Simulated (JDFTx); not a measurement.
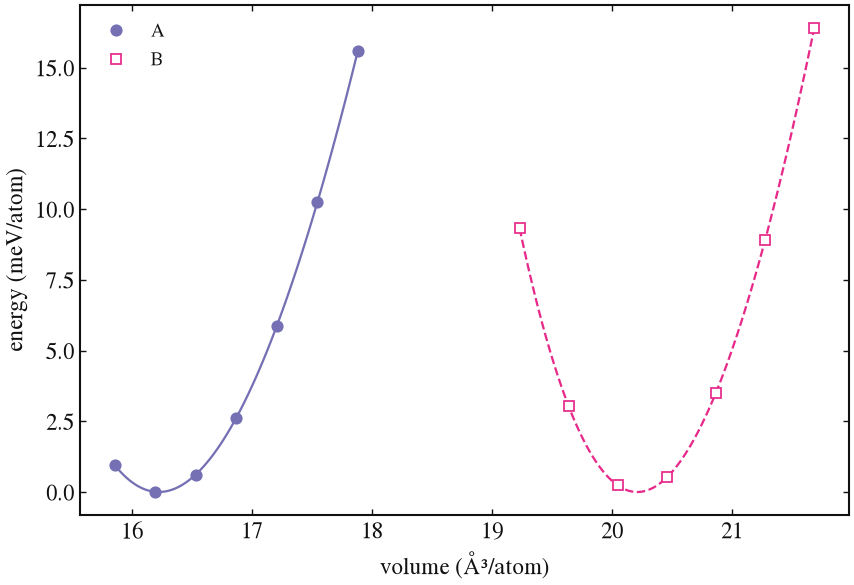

The figure compares two calculations of the energy against volume, each curve from its own zero. The first is for AgCl, space group Fm-3m (No. 225).

The cell holds 2 atoms.

Computed with JDFTx 1.7.0 (patched build): plane-wave DFT, no spin polarisation; energies at scaled volumes of the given cell, shape and fractions fixed, counted from the fit's minimum, third-order Birch-Murnaghan fit. Level: PBEsol.

- k mesh: 8×8×8
- occupations: Fermi–Dirac
- smearing width: 0.05 eV
- potentials: PseudoDojo SR PBEsol 0.4.1 standard
- wave cutoff: 1116 eV
- density cutoff: 8925 eV

In the second, Ag is replaced by Li on all its sites, which gives LiCl in the same structure. The second calculation uses wave cutoff 1006.821 eV and k mesh 9×9×9.

Q: Which of A and B is the second calculation, and what did the change do?

A: A. The equilibrium volume falls from 20.21 to 16.23 Å³/atom (−20 %) and the bulk modulus falls from 56.6 to 35.1 GPa (−38 %).

V0 and the bulk modulus come from third-order Birch–Murnaghan fits.
